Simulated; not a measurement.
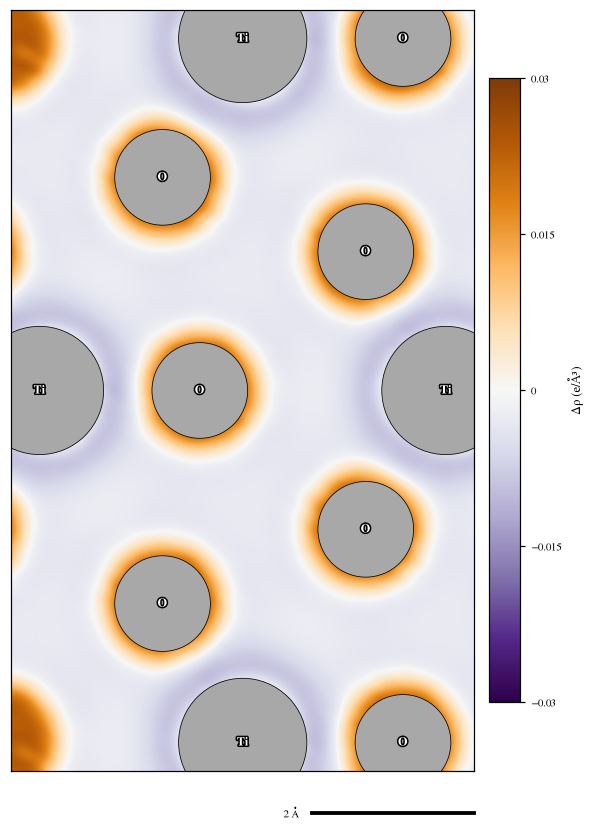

TiO. Difference of the valence pseudo-densities of two functionals at the same geometry, on the (001) plane of the calculation cell: one of LDA and PBE less the other.

Both computed with an electronic-structure code (plane waves, PAW), on the same k-point mesh. Grey discs cover the atomic cores.

```yaml
crystal:
  lattice:
    - [4.98909, 0.00000, 0.00000]
    - [-2.49454, 4.32068, 0.00000]
    - [0.00000, 0.00000, 2.87331]
  atoms:
    - { symbol: Ti, position: [0.66667, 0.33333, 0.50000] }
    - { symbol: Ti, position: [0.33333, 0.66667, 0.50000] }
    - { symbol: Ti, position: [0.00000, 0.00000, 0.00000] }
    - { symbol: O, position: [0.60556, 0.60556, 0.00000] }
    - { symbol: O, position: [0.39444, 0.00000, 0.00000] }
    - { symbol: O, position: [0.00000, 0.39444, 0.00000] }
```

> Which was subtracted from which, and what does the map show?

It is PBE less LDA. Against LDA, PBE gives less density around Ti (−0.006 e/Å³ on average at 1.1 Å from the nucleus), more density around O (+0.007 e/Å³ on average at 0.7 Å from the nucleus) and a change of −0.009 e/Å³ at the midpoint of Ti–O.

Wall times with 6 atoms in the input: LDA single point, 21 s; PBE single point, 35 s. They ran on one thread of virtual AMD Turin (Zen 5). Launch command: `dft run input.yaml --threads 1 --pin off --max-ram 2560MiB --backend cpu --events-out ev --progress --plain --runs-dir out`. This isn't a like-for-like benchmark. The hosts were shared, and the program was a development build.
